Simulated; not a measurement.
**MgCN$_{2}$: single-point calculation**

MgCN$_{2}$ (R-3m, 4 atoms in the cell), computed with DFT PBEsol, scalar-relativistic, plane waves, PAW, no spin polarisation.

The structure derives from a Materials Project entry. Figures and captions count atoms from 1; the log counts them from 0 in places.

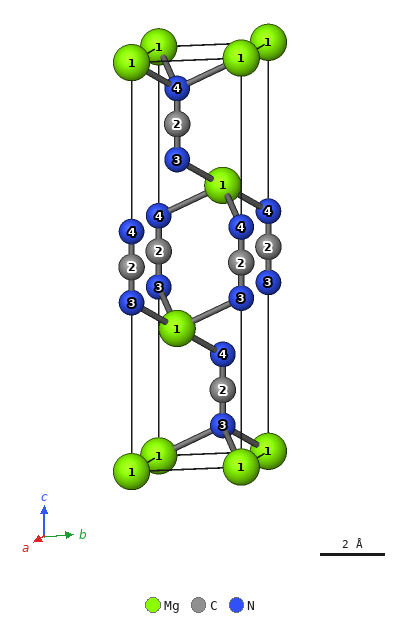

**Figure 1.** The structure (ball-and-stick view of the cell 3 times as large as that of the calculation, set on its symmetry axes, seen slightly off an axis; atoms are numbered from 1 in the order of the input).

**Input file**
```yaml
crystal:
  lattice:
    - [1.799452217, 1.0389142218, 4.3373996238]
    - [-1.799452217, 1.0389142218, 4.3373996238]
    - [0.0, -2.0778284437, 4.3373996238]
  atoms:
    - { symbol: Mg, position: [0.0, 0.0, 0.0] }
    - { symbol: C, position: [0.5, 0.5, 0.5] }
    - { symbol: "N", position: [0.4131014347, 0.4131014347, 0.4131014347] }
    - { symbol: "N", position: [0.5868985653, 0.5868985653, 0.5868985653] }
basis:
  ecutwfc: 520.0
kpoints:
  mp_grid: { grid: [9, 9, 9] }
hamiltonian:
  xc: pbesol
scf:
  occupations: { method: gaussian, width: 0.05 }
output:
  forces: true
  stress: true
  eigenvalues: true
```

Machine: 1 thread of Arm Neoverse V2, 24 GiB of memory available, shared host.

Launch command:
```bash
dft run input.yaml --threads 1 --pin off --max-ram 2048MiB --backend cpu --events-out ev --progress --plain --runs-dir out
```

**The program's output**
```
Engine: dft, aarch64-unknown-linux-gnu
Pseudopotentials: kind: paw
Pseudopotential: Mg, paw, valence charge 10, recommended cutoff 420 eV (normal), Mg.paw
Pseudopotential: C, paw, valence charge 4, recommended cutoff 420 eV (normal), C.paw
Pseudopotential: N, paw, valence charge 5, recommended cutoff 420 eV (normal), N.paw
Functional definition: PBEsol
  exchange = pbesol_x
  correlation = pbesol_c
Crystal: 4 atoms, lattice volume = 48.652 Å³
Basis set: ecut = 520 eV, 1271 PW (Γ), exchange–correlation on 72×72×72 points (8 copies of the dense FFT grid, shifted against one another)
Bands: 16, of which v1, the nominal top of the filled ones, is band 12 counted from 1 (11 counted from 0)
Symmetry: 12 space group operations
Space group: R-3m (ITA 166), of the structure as read, at distance tolerance 3.7e-5 Å
k-points: 85 of 729
Non-local potential: Mg, projectors of the file, l = 0: 3, l = 1: 2, l = 2: 1
Non-local potential: C, projectors of the file, l = 0: 2, l = 1: 2, l = 2: 1
Non-local potential: N, projectors of the file, l = 0: 2, l = 1: 2, l = 2: 1
PAW form: soft (Blöchl's): semilocal exchange-correlation on the pseudo side does not see the compensation charge
PAW frozen core: Mg, regenerated for the run's functional, and the local potential with it (the file was generated under x = pbe(κ = 0.804, μ = 0.2195149727645171), c = pbe(β = 0.06672455060314922))
PAW frozen core: C, regenerated for the run's functional, and the local potential with it (the file was generated under x = pbe(κ = 0.804, μ = 0.2195149727645171), c = pbe(β = 0.06672455060314922))
PAW frozen core: N, regenerated for the run's functional, and the local potential with it (the file was generated under x = pbe(κ = 0.804, μ = 0.2195149727645171), c = pbe(β = 0.06672455060314922))
PAW one-centre angular grid: Mg, 110 points (default); XC on 64 Gauss nodes
PAW one-centre angular grid: C, 110 points (default); XC on 64 Gauss nodes
PAW one-centre angular grid: N, 110 points (default); XC on 64 Gauss nodes
Initial density: superposition of atomic densities (neutral atoms: chi_scale 0, normalization atom), corrected by the library's trained network
Initial wavefunctions: pseudopotential atomic-orbital guess
Functional: x = pbesol(κ = 0.804, μ = 0.12345679012345678), c = pbesol(β = 0.046)
SCF iter   1: F=—  HF=-2916.762061 eV  |F-HF|=—  |Δ(HF+E_count)|=         —  Δρ=8.77e-3  dr2=3.44e-2  ethr=1.77e-3  ⟨swp⟩=5.9  Hψ=7344  notcnv=0
preconditioner: auto → none  [insulator: Δε(μ)=3.224 eV  Ē_g=14.191 eV  σ=0.050 eV  W_gap=1.00  n_scr=14 (ndim 8)  ℏωp=21.3 eV  f_vac=0.072  D(μ)=0.00/eV (n_scr^D=0)  ε∞_Penn≈3.3]
SCF iter   2: F=—  HF=-2916.755717 eV  |F-HF|=—  |Δ(HF+E_count)|=   6.34e-3  Δρ=2.83e-3  dr2=2.29e-3  ethr=1.43e-4  ⟨swp⟩=2.0  Hψ=2944  notcnv=0
SCF iter   3: F=—  HF=-2916.755659 eV  |F-HF|=—  |Δ(HF+E_count)|=   5.80e-5  Δρ=9.77e-4  dr2=2.12e-4  ethr=9.53e-6  ⟨swp⟩=2.0  Hψ=2040  notcnv=0
SCF iter   4: F=—  HF=-2916.756031 eV  |F-HF|=—  |Δ(HF+E_count)|=   3.71e-4  Δρ=3.77e-4  dr2=5.51e-5  ethr=8.82e-7  ⟨swp⟩=2.0  Hψ=2282  notcnv=0
SCF iter   5: F=—  HF=-2916.756072 eV  |F-HF|=—  |Δ(HF+E_count)|=   4.16e-5  Δρ=7.80e-5  dr2=1.13e-6  ethr=2.30e-7  ⟨swp⟩=2.0  Hψ=1915  notcnv=0
SCF iter   6: F=-2916.756077 eV  HF=-2916.756076 eV  |F-HF|=4.68e-8  |Δ(HF+E_count)|=   4.11e-6  Δρ=1.06e-5  dr2=3.96e-8  ethr=4.17e-10  ⟨swp⟩=7.3  Hψ=7120  notcnv=0
SCF 1 converged in 6 iterations: F = -2916.756077 eV  dr2 = 3.96e-8
  greatest PAW one-centre occupation: 1.000 electrons in one spin orbital (limit 2), on the Mg atom at site 0 (counted from 0), in its partial waves of l = 0
SCF converged after 6 iterations
Free energy (F): -2916.756077 eV
Harris-Foulkes:  -2916.756076 eV  (|F-HF|=4.68e-8)
Internal energy: -2916.756077 eV  (E = F + TS)
E sigma→0 (E₀):  -2916.756077 eV
Fermi energy:    6.039991 eV
--- Per-component energies (eV) ---
  E_band       = -403.177547
  E_kinetic    = 437.644241
  E_local      = -2348.436704  (includes V_loc(G=0)·N_el)
  E_nonlocal   = 221.759158
  E_hartree    = 805.418034
  E_xc         = -195.395036
  E_vxc        = -248.202666  (∫ρ·V_xc dr)
  E_paw        = -625.262341  (= ΣΔE_a)
  E_vpaw       = -76.777697  (= ΣTr[D̂ρ^β])
  E_aug_tail   = 0.000026  (compensation charges beyond the density's cutoff)
  E_ewald      = -1212.619614
  E_core_change = 0.136160  (= ΣΔE_core)
  E_smearing   = -0.000000  (= −TS)
  E_closure    = -0.000000  (closes the sum)
  Σ components = -2916.756077   (vs F -2916.756077, Δ=0.00e0)
--- Forces (eV/Å), atoms counted from 1 ---
  atom   1  Mg    -0.00000000     0.00000000     0.00000000
  atom   2  C     -0.00000000     0.00000000    -0.00000000
  atom   3  N     -0.00000000     0.00000000   -11.94066667
  atom   4  N      0.00000000    -0.00000000    11.94066667
  max |Σ_I F_I| component: 1.78e-15 eV/Å
--- Stress (GPa, compression-positive) ---
      -13.422328      -0.000000       0.000000
        0.000000     -13.422328      -0.000000
        0.000000      -0.000000      94.054522
  P = ⅓ Tr σ = 22.4033 GPa (224.033 kbar)
--- Band table (eV; the first three rows and the last of 85) ---
  k-point 0: bands = ["-69.5843", "-36.5869", "-36.4921", "-36.4921", "-14.3721", "-12.0378", "-2.4555", "-0.3679", "-0.3679", "1.4881", "3.7682", "3.7682", "7.7198", "11.7848", "12.8138", "12.8138"]
  k-point 1: bands = ["-69.5843", "-36.5868", "-36.4930", "-36.4923", "-14.3413", "-12.0354", "-2.3974", "-0.5301", "-0.3971", "1.4159", "3.6576", "3.6992", "8.0502", "12.0634", "12.3255", "12.8866"]
  k-point 2: bands = ["-69.5842", "-36.5865", "-36.4951", "-36.4928", "-14.2617", "-12.0292", "-2.2629", "-0.8853", "-0.4695", "1.2133", "3.4445", "3.5311", "8.8551", "11.2324", "12.9200", "13.0577"]
  k-point 84: bands = ["-69.5843", "-36.5870", "-36.4930", "-36.4924", "-14.1866", "-12.2939", "-1.7188", "-0.7493", "-0.5874", "0.6840", "4.1752", "4.2957", "8.2656", "11.6650", "11.8345", "11.9532"]
```

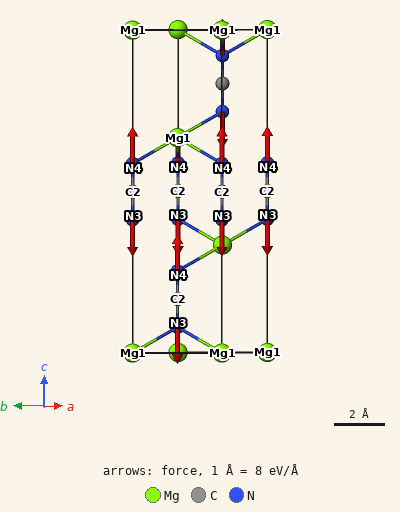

**Figure 2.** Forces on the atoms as red arrows (ball-and-stick view of the cell 3 times as large as that of the calculation, set on its symmetry axes, seen at an oblique angle; atoms are numbered from 1 in the order of the input). The largest act on N3, N4 (11.94 eV/Å). The geometry is not a stationary point of this energy.

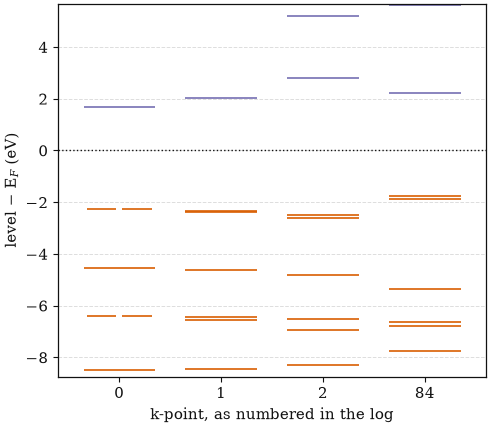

**Figure 3.** Kohn–Sham levels near the Fermi level (dotted) at the few k-points that the log prints; levels within 0.02 eV of each other stand side by side. Among these points the highest filled and lowest empty levels are 3.42 eV apart; the gap on the full mesh, 3.36 eV, has an edge at a point that isn't printed.

**Key numbers**

| quantity | value |
| --- | --- |
| outcome | converged |
| space group (tolerance 0.01 Å) | R-3m (166) |
| electrons treated | 24 |
| free energy | −2916.7561 eV |
| Fermi energy | 6.040 eV |
| gap on the k-point mesh | 3.36 eV |
| pressure | 22.40 GPa |
| largest force (length of the vector) | 11.941 eV/Å |
| wall time | 4.3 s |
| peak memory | 0.37 GiB |
